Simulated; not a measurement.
# Run report: Al, geometry relaxation

System: Al (Fm-3m, 1 atom in the cell).
Method: DFT PBE, scalar-relativistic, plane waves, PAW, no spin polarisation.

The structure derives from an entry of the Crystallography Open Database. Figures and captions count atoms from 1; the log counts them from 0 in places.

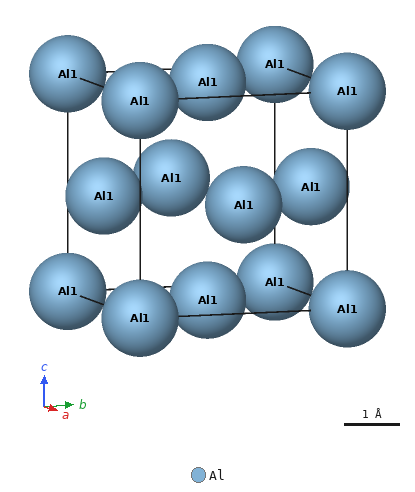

*The structure as given in the input (spheres-only view of the cell 4 times as large as that of the calculation, set on its symmetry axes, seen slightly off an axis; atoms are numbered from 1 in the order of the input).*

## Key numbers

| quantity | value |
| --- | --- |
| outcome | converged |
| space group (tolerance 0.01 Å) | Fm-3m (225) |
| electrons treated | 3 |
| free energy | −537.5011 eV |
| Fermi energy | 7.938 eV |
| gap on the k-point mesh | none (metallic) |
| pressure | 0.04 GPa |
| final volume | 16.49 Å³ |
| largest force (length of the vector) at the end | under 0.001 eV/Å |
| final cell | a = 2.857 Å, b = 2.857 Å, c = 2.857 Å, α = 60.00°, β = 60.00°, γ = 60.00° |
| hardware | 1 thread of Intel Xeon (Sapphire Rapids), 192 GiB of memory available, shared host |
| wall time | 3.2 s |
| peak memory | 0.36 GiB |

## Input
```yaml
crystal:
  lattice:
    - [0.0, 2.02398, 2.02398]
    - [2.02398, 0.0, 2.02398]
    - [2.02398, 2.02398, 0.0]
  atoms:
    - { symbol: Al, position: [0.0, 0.0, 0.0] }
basis:
  ecutwfc: 420
kpoints:
  mp_grid: { grid: [18, 18, 18] }
hamiltonian:
  xc: pbe
scf:
  occupations: { method: gaussian, width: 0.1 }
output:
  forces: true
  stress: true
  eigenvalues: true
  write_density: true
  write_potential: true
  elf: true
  volumetric_format: npy
relax:
  adjacent_minimum: "off"
  f_tol: 0.005
  max_steps: 80
  cell: { stress_tol: 0.05 }
```

Launched with:
```bash
dft run input.yaml --threads 1 --pin off --max-ram 2560MiB --backend cpu --events-out ev --progress --plain --runs-dir out
```

## The program's output
```
Engine: dft, x86_64-unknown-linux-gnu
Pseudopotentials: kind: paw
Pseudopotential: Al, paw, valence charge 3, recommended cutoff 420 eV (normal), Al.paw
Functional definition: PBE
  parameter kappa = 0.804
  parameter beta = 0.06672455060314922
  exchange = pbe_x(kappa = kappa, mu = beta*pi^2/3)
  correlation = pbe_c(beta = beta)
Crystal: 1 atoms, lattice volume = 16.582 Å³
Basis set: ecut = 420 eV, 331 PW (Γ), exchange–correlation on 40×40×40 points (8 copies of the dense FFT grid, shifted against one another)
Bands: 6, of which v1, the nominal top of the filled ones, is band 2 counted from 1 (1 counted from 0)
Symmetry: 48 space group operations
Space group: Fm-3m (ITA 225), of the structure as read, at distance tolerance 2.6e-5 Å
k-points: 195 of 5832
Non-local potential: Al, projectors of the file, l = 0: 2, l = 1: 2, l = 2: 1
PAW form: soft (Blöchl's): semilocal exchange-correlation on the pseudo side does not see the compensation charge
PAW one-centre angular grid: Al, 110 points (default); XC on 64 Gauss nodes
Initial density: superposition of atomic densities (neutral atoms: chi_scale 0, normalization atom), corrected by the library's trained network
Initial wavefunctions: pseudopotential atomic-orbital guess
Functional: x = pbe(κ = 0.804, μ = 0.2195149727645171), c = pbe(β = 0.06672455060314922)
SCF iter   1: F=—  HF=-537.500964 eV  |F-HF|=—  |Δ(HF+E_count)|=         —  Δρ=4.58e-4  dr2=1.02e-5  ethr=1.77e-3  ⟨swp⟩=4.7  Hψ=9901  notcnv=0
preconditioner: auto → none  [metal: Δε(μ)=0.007 eV  Ē_g=13.142 eV  σ=0.100 eV  W_gap=0.04  n_scr=0 (ndim 8)  ℏωp=15.8 eV  f_vac=0.000  D(μ)=0.58/eV (n_scr^D=0)]
SCF iter   2: F=—  HF=-537.501008 eV  |F-HF|=—  |Δ(HF+E_count)|=   4.38e-5  Δρ=2.31e-4  dr2=2.41e-6  ethr=3.39e-7  ⟨swp⟩=2.0  Hψ=2988  notcnv=0
iter 3 did not close the SCF: its close was put off for the readings that it lacked (scf_convergence_deferred on its scf_iter line)
SCF iter   3: F=-537.501018 eV  HF=-537.501018 eV  |F-HF|=1.57e-9  |Δ(HF+E_count)|=   1.02e-5  Δρ=1.43e-5  dr2=3.11e-8  ethr=8.02e-8  ⟨swp⟩=2.0  Hψ=1367  notcnv=0
iter 4 did not close the SCF: its close was put off for the readings that it lacked (scf_convergence_deferred on its scf_iter line)
SCF iter   4: F=-537.501018 eV  HF=-537.501018 eV  |F-HF|=7.86e-10  |Δ(HF+E_count)|=  2.14e-11  Δρ=4.59e-6  dr2=3.66e-9  ethr=1.04e-9  ⟨swp⟩=1.0  Hψ=1077  notcnv=0
iter 5 did not close the SCF: its close was put off for the readings that it lacked (scf_convergence_deferred on its scf_iter line)
SCF iter   5: F=-537.501018 eV  HF=-537.501018 eV  |F-HF|=1.35e-11  |Δ(HF+E_count)|=  7.10e-10  Δρ=4.98e-7  dr2=4.79e-11  ethr=1.22e-10  ⟨swp⟩=1.0  Hψ=1077  notcnv=0
SCF iter   6: F=-537.501018 eV  HF=-537.501018 eV  |F-HF|=7.96e-13  |Δ(HF+E_count)|=  9.78e-12  Δρ=1.11e-7  dr2=2.39e-12  ethr=1.60e-12  ⟨swp⟩=4.1  Hψ=4470  notcnv=0
SCF 1 converged in 6 iterations: F = -537.501018 eV  dr2 = 2.39e-12
  greatest PAW one-centre occupation: 0.446 electrons in one spin orbital (limit 2), on the Al atom at site 0 (counted from 0), in its partial waves of l = 0
relax step   1: F+E_penalty+E_count = -537.50101813 eV  Δ(F+E_penalty+E_count) = +0.000e0 eV  max|allowed force component| = 0.000e0 eV/Å  Δτ_max = 0.0000 Å  P = -0.369 GPa  Ω = 16.582 Å³  (6 SCF iters, accepted)
Crystal: 1 atoms, lattice volume = 16.492 Å³
Initial density: handed on by an earlier stage of this run
Initial wavefunctions: those handed on with the density
iter 1 solved again at ethr=1.11e-7 eV; its pass at ethr=3.10e-3 eV (dr2=3.32e-6 eV) is discarded
SCF iter   1: F=—  HF=-537.501130 eV  |F-HF|=—  |Δ(HF+E_count)|=         —  Δρ=1.47e-4  dr2=3.64e-6  ethr=1.11e-7  ⟨swp⟩=2.5  Hψ=10941  notcnv=0
preconditioner: auto → none  [metal: Δε(μ)=0.016 eV  Ē_g=13.187 eV  σ=0.100 eV  W_gap=0.09  n_scr=0 (ndim 8)  ℏωp=15.8 eV  f_vac=0.000  D(μ)=0.59/eV (n_scr^D=0)]
SCF iter   2: F=—  HF=-537.501150 eV  |F-HF|=—  |Δ(HF+E_count)|=   2.02e-5  Δρ=7.25e-5  dr2=8.71e-7  ethr=1.11e-7  ⟨swp⟩=1.0  Hψ=1170  notcnv=0
SCF iter   3: F=-537.501149 eV  HF=-537.501149 eV  |F-HF|=7.12e-11  |Δ(HF+E_count)|=   1.03e-6  Δρ=6.55e-7  dr2=4.18e-11  ethr=3.33e-9  ⟨swp⟩=5.0  Hψ=4245  notcnv=0
SCF 2 converged in 3 iterations: F = -537.501149 eV  dr2 = 4.18e-11
relax step   2: F+E_penalty+E_count = -537.50114924 eV  Δ(F+E_penalty+E_count) = -1.311e-4 eV  max|allowed force component| = 0.000e0 eV/Å  Δτ_max = 0.0000 Å  P = +0.047 GPa  Ω = 16.492 Å³  energy of the carried Pulay correction = +4.012e-5 eV  (3 SCF iters, dr2 threshold 1.00e-7 eV, accepted)
Initial wavefunctions: pseudopotential atomic-orbital guess (no wavefunctions were taken with the density)
iter 1 solved again at ethr=4.06e-9 eV; its pass at ethr=3.10e-3 eV (dr2=1.22e-7 eV) is discarded
SCF iter   1: F=—  HF=-537.501078 eV  |F-HF|=—  |Δ(HF+E_count)|=         —  Δρ=5.14e-6  dr2=3.99e-10  ethr=4.06e-9  ⟨swp⟩=3.1  Hψ=13548  notcnv=0
SCF iter   2: F=—  HF=-537.501102 eV  |F-HF|=—  |Δ(HF+E_count)|=   2.35e-5  Δρ=2.73e-6  dr2=1.32e-10  ethr=1.33e-11  ⟨swp⟩=2.0  Hψ=1466  notcnv=0
SCF iter   3: F=-537.501102 eV  HF=-537.501102 eV  |F-HF|=5.57e-12  |Δ(HF+E_count)|=   1.42e-9  Δρ=2.51e-7  dr2=3.81e-12  ethr=1.00e-12  ⟨swp⟩=3.3  Hψ=4571  notcnv=0
SCF 3 converged in 3 iterations: F = -537.501102 eV  dr2 = 3.81e-12
relax step   3: F+E_penalty+E_count = -537.50110186 eV  Δ(F+E_penalty+E_count) = +4.738e-5 eV  max|allowed force component| = 0.000e0 eV/Å  Δτ_max = 0.0000 Å  P = +0.043 GPa  Ω = 16.492 Å³  stress off target by 4.28e-2 GPa  SCF on the basis re-selected at this cell (its energy is not comparable with the rows above)  (3 SCF iters)
```

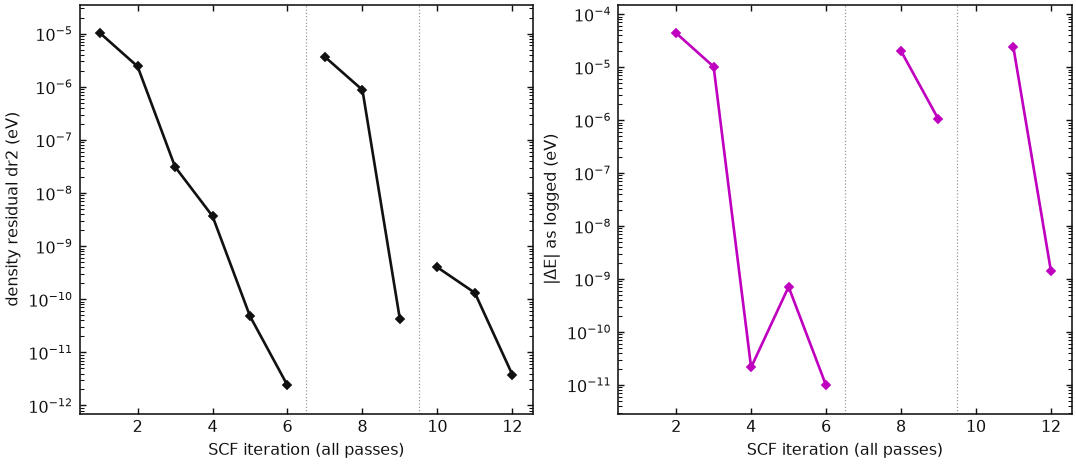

*Convergence of the self-consistent field: density residual dr2 and size of the energy change against the SCF iteration. The dotted lines part the SCF passes of the relaxation: geometry steps, rejected trials and re-solves on a re-selected basis.*

The passes take 6, 3 and 3 iterations.

```
basis re-selected at this cell: Δ(F+E_penalty+E_count) = +4.738e-5 eV, ΔP = -0.004 GPa vs the last step (what re-selecting the basis moved, of the pressure what is left beyond the Pulay correction that the steps carried, after the strain that the cell walked since its last selection, with what the two solves' SCF thresholds leave and, on support functions, any second-order correction that the steps lacked; it is no measure of the basis error at this ecutwfc). This SCF's stress stands 4.28e-2 GPa from its target on what of the cell is left free (relax.cell.stress_tol is 5.00e-2 GPa) and its largest allowed force component is 0.00e0 eV/Å (relax.f_tol is 5.00e-3 eV/Å): within both
SCF converged after 3 iterations
Free energy (F): -537.501102 eV
Harris-Foulkes:  -537.501102 eV  (|F-HF|=5.57e-12)
Internal energy: -537.498175 eV  (E = F + TS)
E sigma→0 (E₀):  -537.499638 eV
Entropy (-TS):   -0.002927 eV (-2.927 meV/atom)
Fermi energy:    7.938400 eV
--- Per-component energies (eV) ---
  E_band       = 10.583253
  E_kinetic    = 22.775920
  E_local      = 9.902914  (includes V_loc(G=0)·N_el)
  E_nonlocal   = 10.315565
  E_hartree    = 0.104285
  E_xc         = -39.733935
  E_vxc        = -28.959932  (∫ρ·V_xc dr)
  E_paw        = -467.336684  (= ΣΔE_a)
  E_vpaw       = -3.659781  (= ΣTr[D̂ρ^β])
  E_aug_tail   = -0.000002  (compensation charges beyond the density's cutoff)
  E_ewald      = -73.526237
  E_smearing   = -0.002927  (= −TS)
  E_closure    = 0.000000  (closes the sum)
  Σ components = -537.501102   (vs F -537.501102, Δ=0.00e0)
--- Forces (eV/Å), atoms counted from 1 ---
  atom   1  Al    -0.00000000    -0.00000000    -0.00000000
  max |Σ_I F_I| component: 1.34e-32 eV/Å
--- Stress (GPa, compression-positive) ---
        0.042838       0.000000       0.000000
        0.000000       0.042838       0.000000
        0.000000      -0.000000       0.042838
  P = ⅓ Tr σ = 0.0428 GPa (0.428 kbar)
--- Band table (eV; the first three rows and the last of 195) ---
  k-point 0: bands = ["-3.1812", "20.4734", "20.4734", "20.4734", "22.0709", "22.0709"]
  k-point 1: bands = ["-3.0973", "19.0018", "20.1839", "20.1839", "22.4894", "22.4894"]
  k-point 2: bands = ["-2.8460", "16.8007", "19.6927", "19.6927", "22.6894", "23.3374"]
  k-point 194: bands = ["6.6673", "7.5907", "7.9368", "9.2845", "22.3726", "23.7487"]
--- Relaxed structure (2 steps of the walk, 2 accepted, 1 SCFs on fresh bases) ---
  F+E_penalty+E_count = -537.50110186 eV   max|allowed force component| = 0.000e0 eV/Å   (the final SCF, on the basis selected at the relaxed cell)
  cell:  # Å, volume = 16.4924 Å³
    - [-1.9903797003498395e-36, 2.020311118515119, 2.020311118515119]
    - [2.020311118515119, 2.038148813158236e-34, 2.020311118515119]
    - [2.020311118515119, 2.020311118515119, 1.5087078128651789e-34]
  atoms:
    - { symbol: Al, position: [0.0, 0.0, 0.0] }
```

## Trajectory as extended XYZ (Å, eV, eV/Å), 3 frames, from step=1 to step=3
```
1
Lattice="0.0000 2.0240 2.0240 2.0240 0.0000 2.0240 2.0240 2.0240 0.0000" Properties=species:S:1:pos:R:3:forces:R:3 step=1 energy=-537.50102 pressure_GPa=-0.37
Al    0.0000    0.0000    0.0000    0.0000   0.0000   0.0000
1
Lattice="0.0000 2.0203 2.0203 2.0203 0.0000 2.0203 2.0203 2.0203 0.0000" Properties=species:S:1:pos:R:3:forces:R:3 step=2 energy=-537.50115 pressure_GPa=0.05
Al    0.0000    0.0000    0.0000    0.0000   0.0000   0.0000
1
Lattice="0.0000 2.0203 2.0203 2.0203 0.0000 2.0203 2.0203 2.0203 0.0000" Properties=species:S:1:pos:R:3:forces:R:3 step=3 energy=-537.50110 pressure_GPa=0.04
Al    0.0000    0.0000    0.0000    0.0000   0.0000   0.0000
```

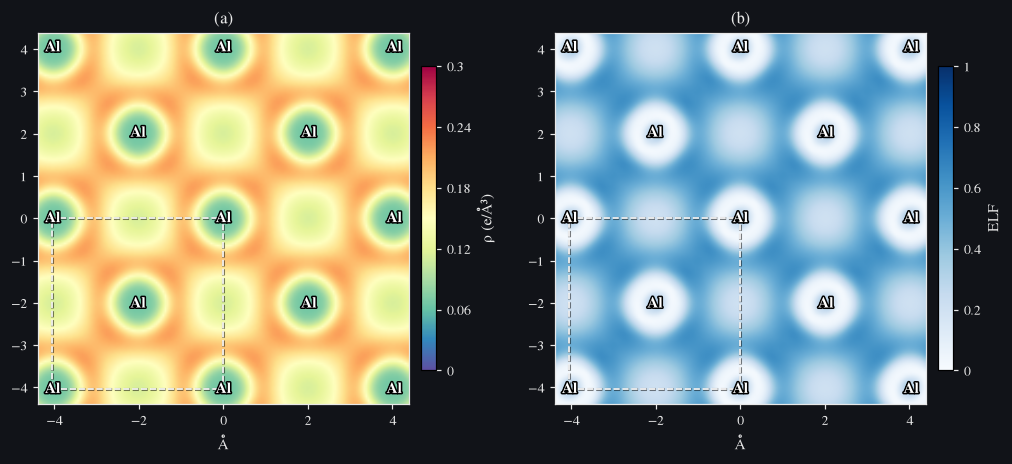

*(a) valence charge density (pseudo); (b) electron localisation function on the (100) plane of the conventional cell.*

Al–Al (2.86 Å): the density is about 0.2 e/Å³ at the midpoint; the ELF is about 0.60 at the midpoint, as expected for nearly free electrons, as in a simple metal. Away from the nuclei the density in this plane falls to 0.11 e/Å³ at its lowest. In a PAW calculation such maps are meaningful between the atoms, not at the nuclei.

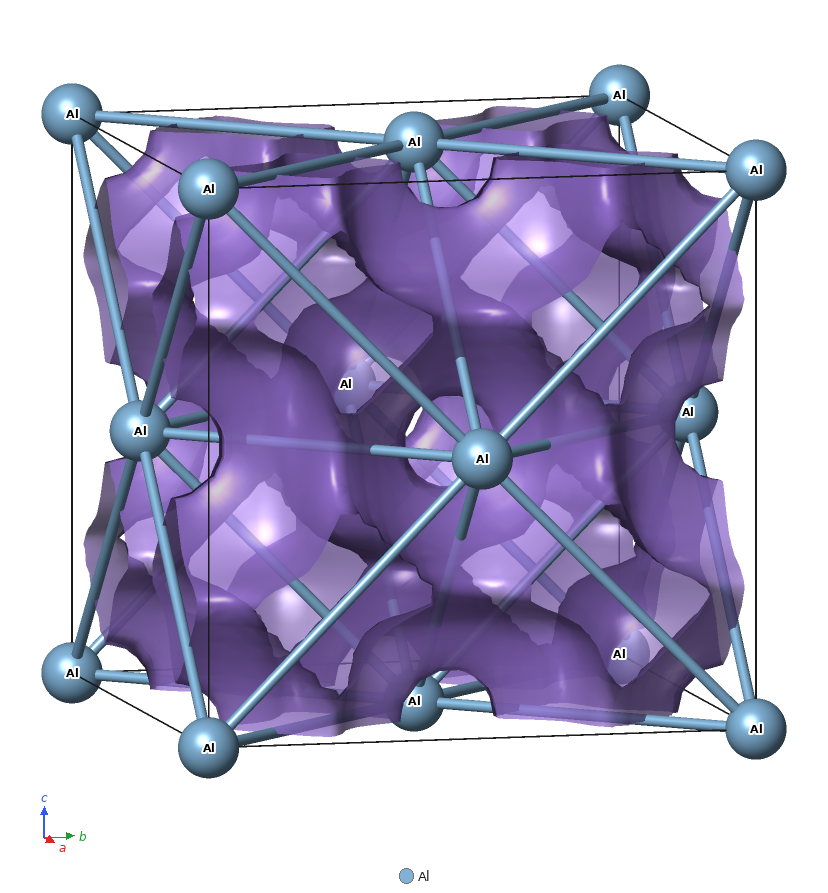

*Isosurface of the ELF at 0.55 (purple), seen slightly off an axis. Core shells and regions of very low density are left out. Sticks mark near contacts. The outline is the cell set on symmetry axes.*

Profiles from the grid: Al–Al (2.86 Å): the ELF is about 0.60 at the midpoint, which marks metallic bonding.
